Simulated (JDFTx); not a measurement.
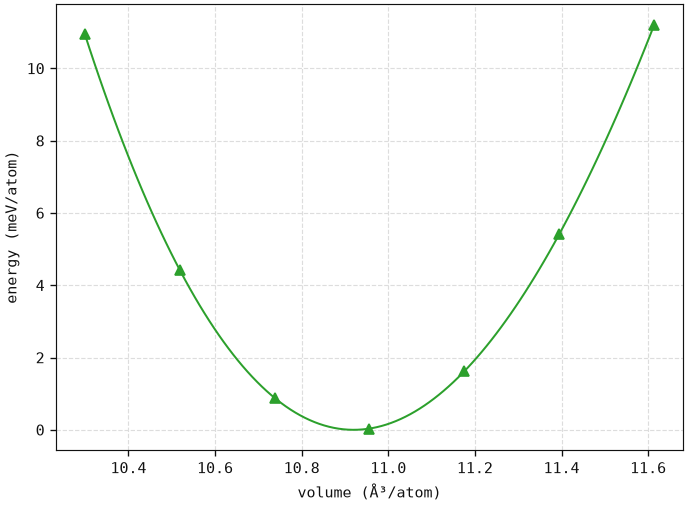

The picture above shows the energy against volume for CaH₂O₂, space group P-3m1 (No. 164).

Cell as given: a = 3.589 Å, b = 3.589 Å, c = 4.911 Å, α = 90.00°, β = 90.00°, γ = 120.00°; 5 atoms.

Calculation (JDFTx 1.7.0 (patched build)): plane-wave DFT, no spin polarisation; energies at scaled volumes of the given cell, shape and fractions fixed, counted from the fit's minimum, third-order Birch-Murnaghan fit. Level: PBEsol.

| setting | value |
| --- | --- |
| k mesh | 9×9×6 |
| occupations | Fermi–Dirac |
| smearing width | 0.05 eV |
| potentials | PseudoDojo SR PBEsol 0.4.1 standard |
| wave cutoff | 1143 eV |
| density cutoff | 9143 eV |

Give the values behind the plot as a table.

```
volume (Å³/atom)  energy (meV/atom)
           10.30              10.94
           10.52               4.42
           10.74               0.88
           10.96               0.03
           11.18               1.63
           11.39               5.42
           11.61              11.21
```

Limits of the calculation: the atomic fractions, and in a volume scan the shape, are frozen while scaling, which makes layered, chain and framework solids too stiff.
